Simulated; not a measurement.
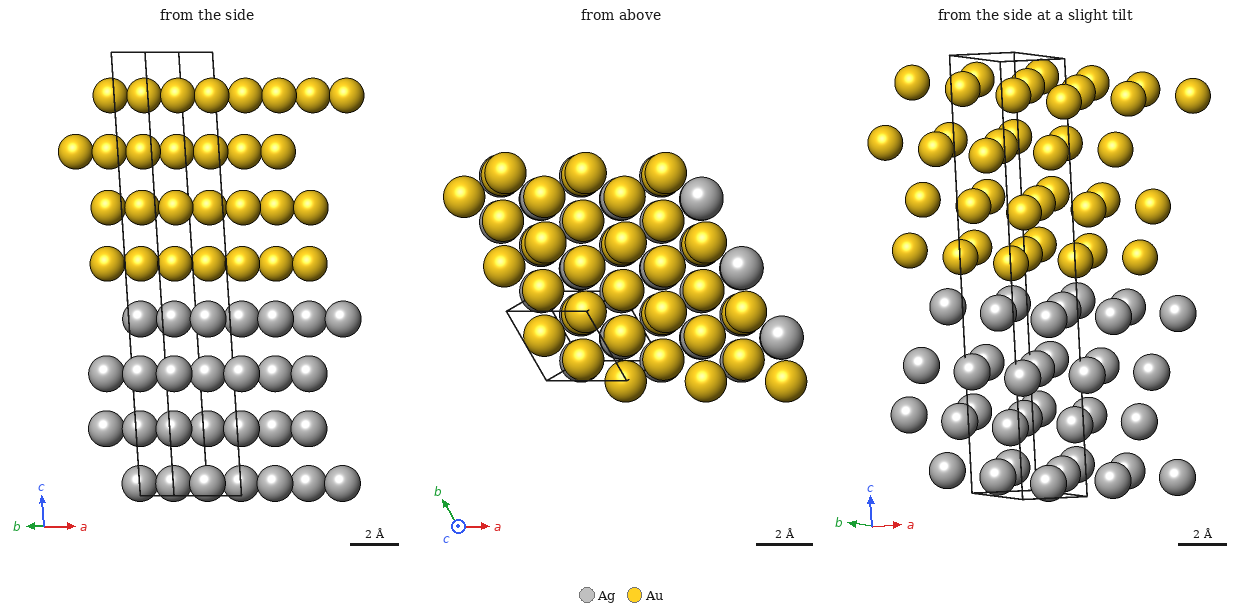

A spheres-only picture of a periodic stack of two materials, seen from the side, from above and from the side at a slight tilt; the box is the simulation cell in a reduced setting, and 3×3 cells are drawn in the plane (a layer on the cell's face shows at both ends).

Give the two components and their Miller indices.

Ag (1 1 1) (Fm-3m, 4 atoms) and Au (1 1 1) (Fm-3m, 4 atoms).

Give the in-plane cell and the period of the stack.

The in-plane vectors are 2.87 and 2.87 Å long, those of Ag, to which Au is strained; the stack repeats after 18.8 Å.

The atoms and the stacking vector were relaxed with the program, DFT PBEsol, scalar-relativistic, plane waves, PAW, the in-plane cell held. The two parents, named as they started, are listed structures, not always the stable forms, and thin layers can change their stacking on relaxation.

The PBEsol cell relaxation behind this (8 atoms in its input) needed 2.1 min (wall time) on 2 threads of Intel Xeon Platinum 8259CL (Skylake/Cascade Lake), with a peak memory of 1 GiB. The host was shared with other jobs. The program was a development build.
